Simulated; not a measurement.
The coordinates of a crystal:

```
CELL_PARAMETERS angstrom
9.47161 0.00000 0.00000
-4.73580 8.20265 0.00000
0.00000 0.00000 24.01837
ATOMIC_POSITIONS crystal
S 0.44444 0.22222 0.34437
S 0.44444 0.55556 0.34437
S 0.44444 0.88889 0.34437
S 0.77778 0.22222 0.34437
S 0.77778 0.55556 0.34437
S 0.77778 0.88889 0.34437
S 0.11111 0.22222 0.34437
S 0.11111 0.55556 0.34437
S 0.11111 0.88889 0.34437
W 0.22213 0.11117 0.41001
W 0.22233 0.44448 0.41005
W 0.22220 0.77771 0.41003
W 0.55570 0.11118 0.41001
W 0.55559 0.44452 0.40998
W 0.55553 0.77765 0.41004
W 0.88890 0.11107 0.41000
W 0.88882 0.44447 0.41006
W 0.88880 0.77770 0.41004
S 0.44450 0.22234 0.47545
S 0.44449 0.55537 0.47577
S 0.44456 0.88893 0.47564
S 0.77798 0.22222 0.47569
S 0.77756 0.55540 0.47576
S 0.77776 0.88888 0.47572
S 0.11097 0.22226 0.47570
S 0.11110 0.55551 0.47573
S 0.11106 0.88894 0.47564
C 0.27732 0.14156 0.61182
N 0.35529 0.04394 0.60458
C 0.53117 0.13707 0.61162
H 0.33189 0.25423 0.58608
H 0.28689 0.17913 0.65563
H 0.14735 0.06876 0.60131
H 0.32668 0.98852 0.56651
H 0.59212 0.24910 0.58562
H 0.58464 0.06075 0.60132
H 0.56035 0.17524 0.65534
```

**Characterise the structure given above.**

It has the composition H7W9C2S18N. The cell has 37 atoms, namely 7 H, 9 W, 2 C, 18 S, 1 N. Each S has three W in a trigonal pyramidal arrangement at 2.41 Å. The W atoms are each bonded to six S in a trigonal prismatic arrangement at 2.41 Å. Each C has three H and one N in a distorted tetrahedral arrangement (1.10 to 1.11 Å to H, 1.45 Å to N). Each N atom is coordinated by two C and one H in a trigonal pyramidal arrangement (1.45 Å to C, 1.02 Å to H). Some metal-metal contacts may not be counted.

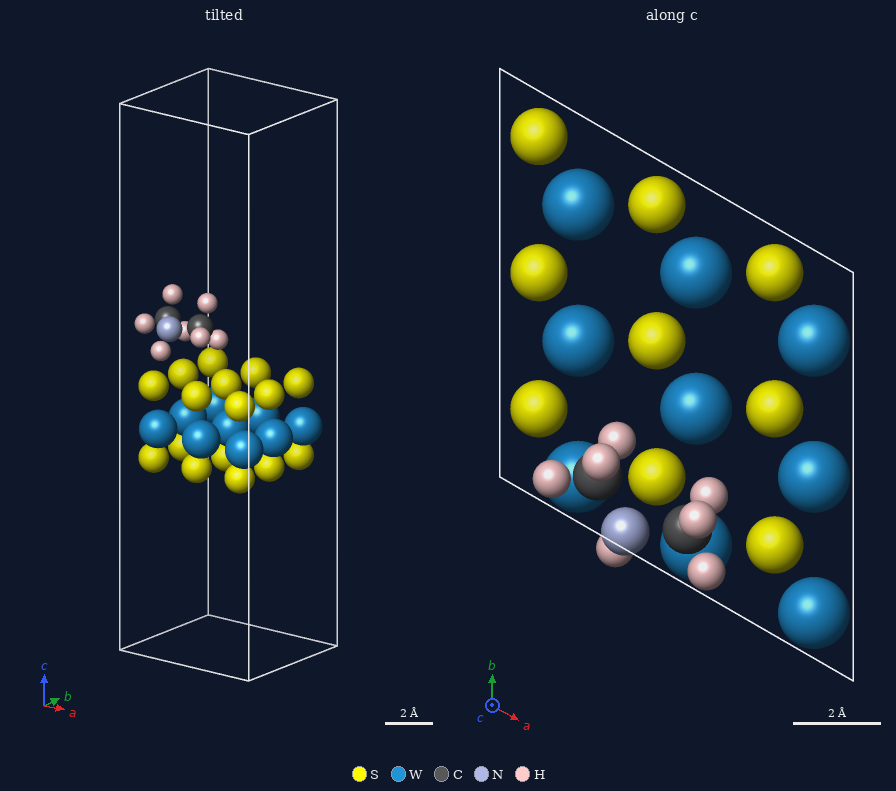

The figure gives a spheres-only picture of the atoms, viewed slightly off an axis and along the c axis. Thin lines show the simulation cell, with boundary atoms drawn in all their periodic places. Finite groups of bonded atoms are drawn whole.

The initial geometry was a structure based on an entry of the Crystallography Open Database, from which, or from its relaxed cell, a slab was cut and an adsorbate added. The atoms were relaxed in a fixed cell with the program, DFT PBE+D3(BJ), scalar-relativistic, plane waves, PAW, but for nine held in place.

The PBE+D3(BJ) relaxation behind this (37 atoms in its input) took 11 min of wall time on 4 threads of Arm Neoverse V2, with a peak memory of 5.6 GiB. Launch command: `dft run input.yaml --threads 4 --pin off --max-ram 10240MiB --backend cpu --events-out ev --progress --plain --runs-dir out`. The host was shared, and the program was a development build.
